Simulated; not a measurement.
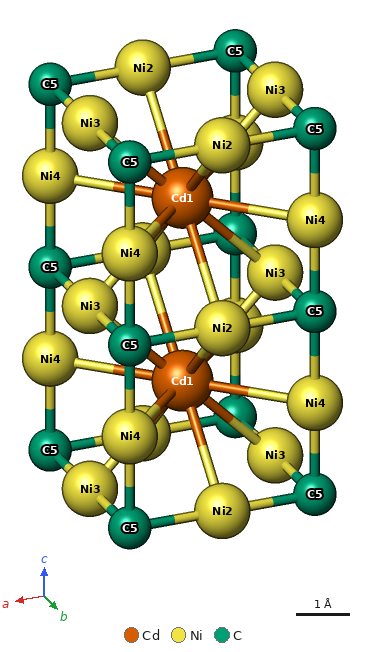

This is a symmetric starting cell of CdNi3C. The picture is a ball-and-stick view of the cell of the calculation, repeated 1 × 1 × 2 with one cell outlined, seen from a free direction.

Computed with DFT PBE, scalar-relativistic, plane waves, PAW. (plane-wave cutoff 420 eV; k-point mesh 10 × 10 × 10; occupations gaussian; smearing width 0.1 eV; no spin polarisation)

Change: All lengths are scaled by −1.5 % (volume −4.5 %), the atoms keeping their fractional coordinates. No relaxation follows. The starting cell wasn't computed here and needn't be at equilibrium, so pressure and forces aren't due to the change alone.

Input file:
```yaml
crystal:
  lattice:
    - [3.8071257063, 0.0, 0.0]
    - [0.0, 3.8071257063, 0.0]
    - [0.0, 0.0, 3.8071257063]
  atoms:
    - { symbol: Cd, position: [0.5, 0.5, 0.5] }
    - { symbol: Ni, position: [0.5, 0.0, 0.0] }
    - { symbol: Ni, position: [0.0, 0.5, 0.0] }
    - { symbol: Ni, position: [0.0, 0.0, 0.5] }
    - { symbol: C, position: [0.0, 0.0, 0.0] }
basis:
  ecutwfc: 420
kpoints:
  mp_grid: { grid: [10, 10, 10] }
hamiltonian:
  xc: pbe
scf:
  occupations: { method: gaussian, width: 0.1 }
output:
  forces: true
  stress: true
  eigenvalues: true
```

Run as
```bash
dft run input.yaml --threads 1 --pin off --max-ram 2560MiB --backend cpu --events-out ev --progress --plain --runs-dir out
```

**What does the calculation give for the changed structure?**

Some distances before and after: Cd–Ni 2.734 → 2.692 Å, C–Ni 1.933 → 1.904 Å. The space group stays Pm-3m (No. 221). The pressure is 8.8 GPa (not all of it need come from the change, since the unchanged cell can be under pressure at this level too). All forces vanish by symmetry.

Drawn alike, the variant:

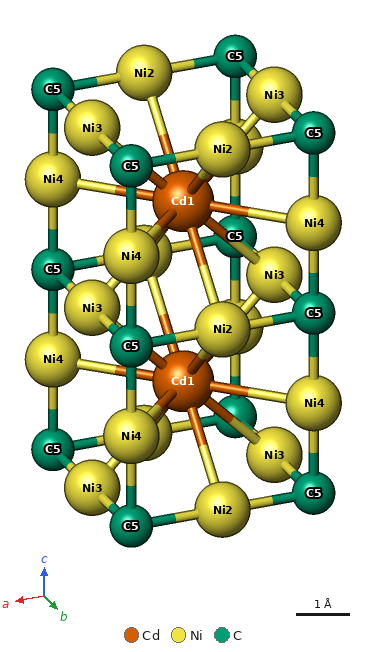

Cost: the PBE single point behind this (5 atoms in its input) took 3.4 s (wall time) on one thread of Intel Xeon 6975P-C (Granite Rapids), with a peak memory of 0.53 GiB. The host was shared, so the time is rough. The program was a development build.
